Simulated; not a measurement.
**Geometry relaxation of HfO$_{2}$ (part 2 of 2)**

The same run, continued: HfO$_{2}$ (6 atoms in the cell); DFT r2SCAN, scalar-relativistic, plane waves, PAW, no spin polarisation; cutoff 500 eV, 6×6×6 k-mesh, Gaussian smearing of 0.02 eV. The structure derives from a Materials Project entry. It belongs to a series of runs on one base structure; here: volume × 1.03, shape and atoms relaxed.

Geometry of the input (Å; fractional positions):
```
3.6122  0.0000  0.0000
0.0000  3.6122  0.0000
0.0000  0.0000  5.2542
Hf 0.5000  0.5000  0.5000
Hf 0.0000  0.0000  0.0000
O  0.0000  0.5000  0.6962
O  0.5000  0.0000  0.8038
O  0.5000  0.0000  0.3038
O  0.0000  0.5000  0.1962
```

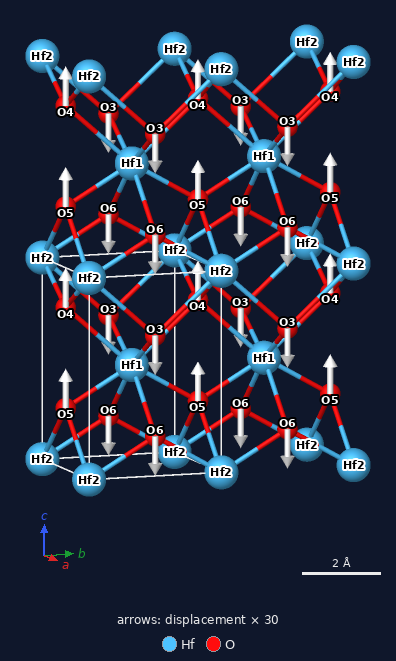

Figure 1. The starting structure with the displacements (without the part carried along by the change of the cell) as white arrows, magnified 30 times (ball-and-stick view of the cell of the calculation, repeated 1 × 2 × 2, seen slightly off an axis). After 3 geometry steps the energy has fallen by 2.1 meV per atom. The largest force component goes from 0.16 to 0.00054 eV/Å. Pressure: −7.26 GPa at the start and −5.25 GPa at the end. The largest moves relative to the cell, 0.034 Å, are those of O3, O4, O5 and O6. Hf stays in place. The drawn cell changes at constant volume: a = b 3.612 → 3.602 Å (−0.3 %), c 5.254 → 5.283 Å (+0.6 %). Distances before and after: Hf1–O4 2.411 → 2.436 Å, Hf1–O3 2.080 → 2.061 Å. The space group stays P4_2/nmc (No. 137). A last SCF at the same geometry on a re-selected plane-wave basis shifts the energy by +0.0 meV per atom. (Atoms are counted from 1 in the order of the input.)

```
basis re-selected at this cell: Δ(F+E_penalty+E_count) = +7.561e-6 eV, ΔP = +0.001 GPa vs the last step (what re-selecting the basis moved, of the pressure what is left beyond the Pulay correction that the steps carried, after the strain that the cell walked since its last selection, with what the two solves' SCF thresholds leave and, on support functions, any second-order correction that the steps lacked; it is no measure of the basis error at this ecutwfc). This SCF's stress stands 2.47e-2 GPa from its target on what of the cell is left free (relax.cell.stress_tol is 1.00e-1 GPa) and its largest allowed force component is 5.36e-4 eV/Å (relax.f_tol is 1.00e-2 eV/Å): within both
SCF converged after 6 iterations
Free energy (F): -33752.546376 eV
Harris-Foulkes:  -33752.546376 eV  (|F-HF|=7.28e-12)
Internal energy: -33752.546376 eV  (E = F + TS)
E sigma→0 (E₀):  -33752.546376 eV
Fermi energy:    16.522191 eV
--- Per-component energies (eV) ---
  E_band       = -31.265270
  E_kinetic    = 1546.190478
  E_local      = -11877.140029  (includes V_loc(G=0)·N_el)
  E_nonlocal   = -2305.245424
  E_hartree    = 5428.881718
  E_xc         = -860.965391
  E_vxc        = -1009.323540  (∫ρ·V_xc dr)
  E_paw        = -14542.264188  (= ΣΔE_a)
  E_vpaw       = 2701.075697  (= ΣTr[D̂ρ^β])
  E_aug_tail   = 0.004028  (compensation charges beyond the density's cutoff)
  E_vtau       = 55.410145  (kinetic-family band-sum trace: ∫τ·v_τ [+ j·A + Jᵃ·Aᵃ] dr)
  E_ewald      = -11142.522847
  E_core_change = 0.515280  (= ΣΔE_core)
  E_smearing   = -0.000000  (= −TS)
  E_closure    = 0.000000  (closes the sum)
  Σ components = -33752.546376   (vs F -33752.546376, Δ=0.00e0)
--- Forces (eV/Å), atoms counted from 1 ---
  atom   1  Hf    -0.00000000     0.00000000    -0.00000000
  atom   2  Hf     0.00000000     0.00000000     0.00000000
  atom   3  O     -0.00000000     0.00000000     0.00053611
  atom   4  O      0.00000000     0.00000000    -0.00053611
  atom   5  O     -0.00000000     0.00000000    -0.00053611
  atom   6  O      0.00000000     0.00000000     0.00053611
  max |Σ_I F_I| component: 0.00e0 eV/Å
--- Stress (GPa, compression-positive) ---
       -5.261226       0.000000      -0.000000
        0.000000      -5.261226       0.000000
       -0.000000       0.000000      -5.224131
  P = ⅓ Tr σ = -5.2489 GPa (-52.489 kbar)
--- Band table (eV; the first three rows and the last of 40) ---
  k-point 0: bands = ["-47.9886", "-47.9752", "-16.3173", "-15.9586", "-15.9586", "-15.9515", "-15.8691", "-15.8691", "-4.9264", "-3.4551", "-3.2261", "-2.7746", "3.6454", "3.6454", "3.6491", "3.6543", "3.6543", "3.6757", "3.6761", "3.6869", "3.6869", "3.6965", "3.6991", "3.7001", "3.7001", "3.8333", "8.8945", "9.2904", "9.5319", "9.5319", "11.3414", "11.3414", "12.5019", "12.5019", "13.0201", "13.7174", "13.8255", "13.8255", "19.1561", "19.1656", "20.3788", "20.4487", "20.9865", "21.8747", "23.3039", "23.3039"]
  k-point 1: bands = ["-47.9877", "-47.9761", "-16.2945", "-15.9779", "-15.9526", "-15.9526", "-15.8752", "-15.8752", "-4.8264", "-3.4091", "-3.3680", "-2.8094", "3.6458", "3.6458", "3.6489", "3.6554", "3.6554", "3.6771", "3.6850", "3.6859", "3.6859", "3.6918", "3.6951", "3.6993", "3.6993", "3.8189", "9.1169", "9.5426", "9.5976", "9.5976", "11.0941", "11.0941", "12.6513", "12.7029", "12.7029", "13.3100", "13.8411", "13.8411", "19.2390", "19.3000", "20.3465", "20.4183", "21.2468", "22.2781", "23.3444", "23.3444"]
  k-point 2: bands = ["-47.9852", "-47.9786", "-16.2310", "-16.0484", "-15.9364", "-15.9364", "-15.8915", "-15.8915", "-4.5473", "-3.7174", "-3.2817", "-2.9276", "3.6471", "3.6471", "3.6518", "3.6576", "3.6576", "3.6757", "3.6808", "3.6839", "3.6839", "3.6913", "3.6976", "3.6976", "3.7085", "3.7836", "9.7502", "9.7840", "9.7840", "10.2382", "10.6546", "10.6546", "11.7497", "12.3496", "12.9948", "12.9948", "13.8724", "13.8724", "19.4468", "19.6777", "20.0821", "20.3891", "21.9418", "23.1867", "23.4791", "23.4791"]
  k-point 39: bands = ["-47.9720", "-47.9720", "-16.1901", "-16.1901", "-16.1901", "-16.1901", "-16.0292", "-16.0292", "-3.1085", "-3.1085", "-3.1085", "-3.1085", "3.6244", "3.6244", "3.6411", "3.6411", "3.6552", "3.6552", "3.6552", "3.6552", "3.6638", "3.6638", "3.7135", "3.7135", "3.7135", "3.7135", "9.5193", "9.5193", "9.6365", "9.6365", "12.0664", "12.0664", "12.0664", "12.0664", "12.3584", "12.3584", "13.7901", "13.7901", "20.2376", "20.2376", "20.7855", "20.7855", "21.4982", "21.4982", "21.4982", "21.4982"]
--- Relaxed structure (4 steps of the walk, 4 accepted, 1 SCFs on fresh bases) ---
  F+E_penalty+E_count = -33752.54637624 eV   max|allowed force component| = 5.361e-4 eV/Å   (the final SCF, on the basis selected at the relaxed cell)
  cell:  # Å, volume = 68.5581 Å³
    - [3.6022291926444283, -4.249496685104707e-35, 0.0]
    - [-4.249496685104707e-35, 3.6022291926444283, 0.0]
    - [0.0, 0.0, 5.283435061652777]
  atoms:
    - { symbol: Hf, position: [0.49999999999999994, 0.49999999999999994, 0.5] }
    - { symbol: Hf, position: [5.2067154382781815e-37, 1.7355718127593943e-38, -2.7513340640152547e-19] }
    - { symbol: O, position: [-3.1240292629668954e-37, 0.49999999999999994, 0.6896671966403184] }
    - { symbol: O, position: [0.49999999999999994, 1.7355718127594643e-38, 0.8103328033596817] }
    - { symbol: O, position: [0.49999999999999994, 1.7355718127594643e-38, 0.3103328033596819] }
    - { symbol: O, position: [1.0413430876556452e-37, 0.49999999999999994, 0.1896671966403182] }
```

**Trajectory as extended XYZ (Å, eV, eV/Å), 5 frames, from step=1 to step=5**
```
6
Lattice="3.6122 0.0000 0.0000 0.0000 3.6122 0.0000 0.0000 0.0000 5.2542" Properties=species:S:1:pos:R:3:forces:R:3 step=1 energy=-33752.53382 pressure_GPa=-7.26
Hf    1.8061    1.8061    2.6271    0.0000   0.0000   0.0000
Hf    0.0000    0.0000    0.0000    0.0000   0.0000   0.0000
O     0.0000    1.8061    3.6578    0.0000   0.0000  -0.1595
O     1.8061    0.0000    4.2235    0.0000   0.0000   0.1595
O     1.8061    0.0000    1.5964    0.0000   0.0000   0.1595
O     0.0000    1.8061    1.0307    0.0000   0.0000  -0.1595
6
Lattice="3.6063 0.0000 0.0000 0.0000 3.6063 0.0000 0.0000 0.0000 5.2716" Properties=species:S:1:pos:R:3:forces:R:3 step=2 energy=-33752.54068 pressure_GPa=-6.59
Hf    1.8031    1.8031    2.6358    0.0000   0.0000   0.0000
Hf    0.0000    0.0000    0.0000    0.0000   0.0000   0.0000
O     0.0000    1.8031    3.6587    0.0000   0.0000  -0.1215
O     1.8031    0.0000    4.2486    0.0000   0.0000   0.1215
O     1.8031    0.0000    1.6129    0.0000   0.0000   0.1215
O     0.0000    1.8031    1.0229    0.0000   0.0000  -0.1215
6
Lattice="3.6057 0.0000 0.0000 0.0000 3.6057 0.0000 0.0000 0.0000 5.2731" Properties=species:S:1:pos:R:3:forces:R:3 step=3 energy=-33752.54389 pressure_GPa=-4.69
Hf    1.8029    1.8029    2.6366    0.0000   0.0000   0.0000
Hf    0.0000    0.0000    0.0000    0.0000   0.0000   0.0000
O     0.0000    1.8029    3.6257    0.0000   0.0000   0.0817
O     1.8029    0.0000    4.2841    0.0000   0.0000  -0.0817
O     1.8029    0.0000    1.6475    0.0000   0.0000  -0.0817
O     0.0000    1.8029    0.9891    0.0000   0.0000   0.0817
6
Lattice="3.6022 0.0000 0.0000 0.0000 3.6022 0.0000 0.0000 0.0000 5.2834" Properties=species:S:1:pos:R:3:forces:R:3 step=4 energy=-33752.54638 pressure_GPa=-5.25
Hf    1.8011    1.8011    2.6417    0.0000   0.0000   0.0000
Hf    0.0000    0.0000    0.0000    0.0000   0.0000   0.0000
O     0.0000    1.8011    3.6438    0.0000   0.0000   0.0006
O     1.8011    0.0000    4.2813    0.0000   0.0000  -0.0006
O     1.8011    0.0000    1.6396    0.0000   0.0000  -0.0006
O     0.0000    1.8011    1.0021    0.0000   0.0000   0.0006
6
Lattice="3.6022 0.0000 0.0000 0.0000 3.6022 0.0000 0.0000 0.0000 5.2834" Properties=species:S:1:pos:R:3:forces:R:3 step=5 energy=-33752.54638 pressure_GPa=-5.25
Hf    1.8011    1.8011    2.6417    0.0000   0.0000   0.0000
Hf    0.0000    0.0000    0.0000    0.0000   0.0000   0.0000
O     0.0000    1.8011    3.6438    0.0000   0.0000   0.0005
O     1.8011    0.0000    4.2813    0.0000   0.0000  -0.0005
O     1.8011    0.0000    1.6396    0.0000   0.0000  -0.0005
O     0.0000    1.8011    1.0021    0.0000   0.0000   0.0005
```

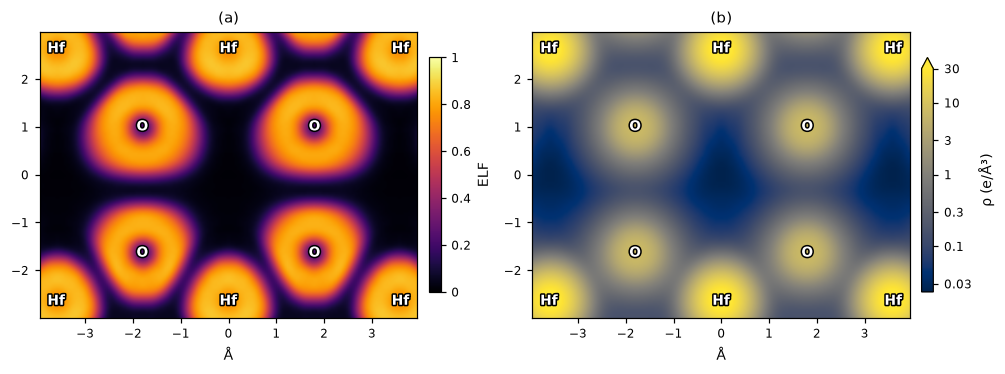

Figure 2. (a) electron localisation function; (b) valence electron density on the (100) plane of the conventional cell. Hf–O (2.06 Å): the density is about 0.82 e/Å³ at the midpoint; the ELF peaks at about 0.85 in the valence shell of O, 0.6 Å from its nucleus, and drops to about 0.20 between the two atoms. Away from the nuclei the density in this plane falls to 0.02 e/Å³ at its lowest. The strong features right at Hf lie inside the PAW spheres (semicore, d or f shells) and say nothing about bonding. The fields are those of the smooth PAW valence density.

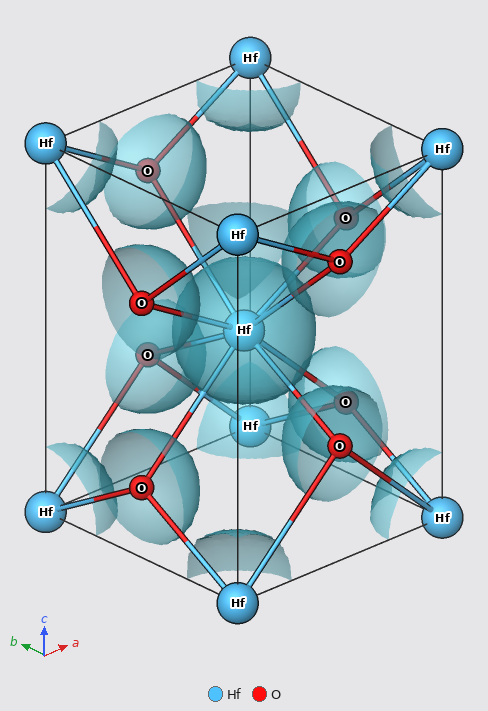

Figure 3. Isosurface of the valence pseudo-density at 1 e/Å³ (cyan), seen at an oblique angle. Sticks mark near contacts. The outline is the cell set on symmetry axes. At this value the density breaks into separate islands; it holds about 80 % of the electrons treated as valence (semicore included). It is pinched off along the Hf–O (2.06 Å) contacts. On the grid the lowest density along these lines, outside the cores, is 0.77 e/Å³ (Hf–O, 2.06 Å).

Run time: a run of the r2SCAN fixed-volume relaxation behind this (6 atoms in its input) took 66 s of wall time on one thread of Intel Xeon Platinum 8488C (Sapphire Rapids), with a peak memory of 0.63 GiB. The command was `dft run input.yaml --threads 1 --pin off --max-ram 2560MiB --backend cpu --events-out ev --progress --plain --runs-dir out`. The host was shared with other jobs. The program was a development build.
